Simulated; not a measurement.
SiO$_{2}$

Input file:

```
crystal:
  lattice:
    - [4.97558882, 0.0, 0.0]
    - [0.0, 4.97558882, 0.0]
    - [0.0, 0.0, 6.90088944]
  atoms:
    - { symbol: Si, position: [0.19675344, 0.19675344, 0.0] }
    - { symbol: Si, position: [0.30324656, 0.69675344, 0.75] }
    - { symbol: Si, position: [0.69675344, 0.30324656, 0.25] }
    - { symbol: Si, position: [0.80324656, 0.80324656, 0.5] }
    - { symbol: O, position: [0.61038707, 0.73824237, 0.68204156] }
    - { symbol: O, position: [0.38961293, 0.26175763, 0.18204156] }
    - { symbol: O, position: [0.73824237, 0.61038707, 0.31795844] }
    - { symbol: O, position: [0.23824237, 0.88961293, 0.93204156] }
    - { symbol: O, position: [0.26175763, 0.38961293, 0.81795844] }
    - { symbol: O, position: [0.11038707, 0.76175763, 0.56795844] }
    - { symbol: O, position: [0.88961293, 0.23824237, 0.06795844] }
    - { symbol: O, position: [0.76175763, 0.11038707, 0.43204156] }
basis:
  ecutwfc: 420
kpoints:
  mp_grid: { grid: [6, 6, 4] }
hamiltonian:
  xc: pbesol
scf:
  occupations: { method: gaussian, width: 0.02 }
output:
  forces: true
  stress: true
  eigenvalues: true
  write_density: true
  write_potential: true
  elf: true
  volumetric_format: npy
relax:
  adjacent_minimum: "off"
  f_tol: 0.005
  max_steps: 80
  cell: { stress_tol: 0.05 }
```

Command:

```sh
dft run input.yaml --threads 2 --pin off --max-ram 5120MiB --backend cpu --events-out ev --progress --plain --runs-dir out
```

Below, planes, directions and counts refer to the conventional cell (a = 5.03 Å, b = 5.03 Å, c = 7.01 Å, α = 90.00°, β = 90.00°, γ = 90.00°).

The fields are those of the run's last geometry, not of the input's.

Space group P4₃2₁2; a structure from a database of computed crystals, not necessarily the ambient phase.

These are results of DFT PBEsol, scalar-relativistic, plane waves, PAW, not measurements.

**What will maps of the valence pseudo-density and electron localisation function show?**

Si–O (1.62 Å): the density is about 1.2 e/Å³ at the midpoint; the ELF peaks at about 0.85 between the atoms; a polar covalent bond.

**Does the calculation give a band gap?**

It is gapped, with a Kohn–Sham gap of 5.6 eV on the k-point mesh, an upper bound to the gap of this method.

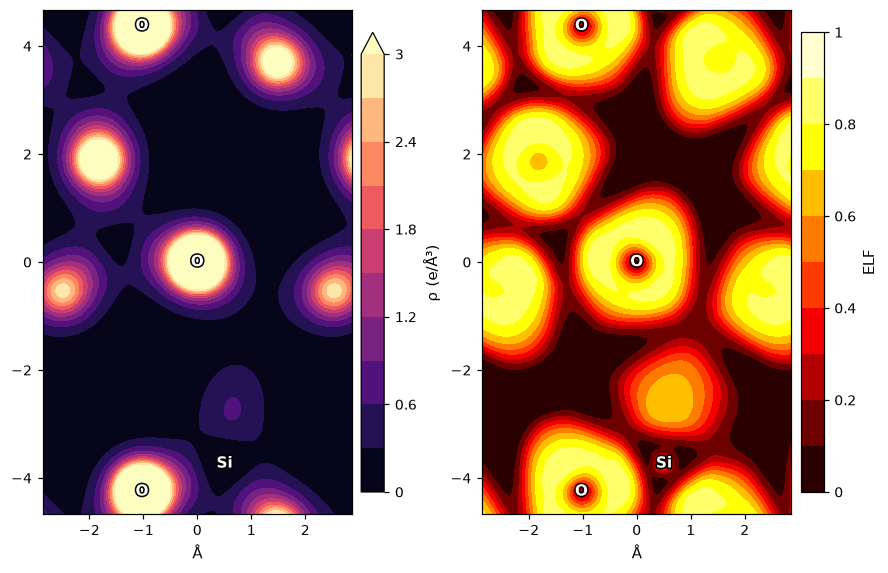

Computed valence pseudo-density and electron localisation function on the (101) plane of the conventional cell, in this order. Atoms just off the plane (Si, 0.4 Å away and O, 0.4 Å away) can leave unmarked features too.

Time and hardware: a run of the PBEsol cell relaxation behind this (12 atoms in its input) took 2.2 min (wall time) on 2 threads of Arm Neoverse V1, with a peak memory of 0.48 GiB. The host was shared with other jobs. The program was a development build.
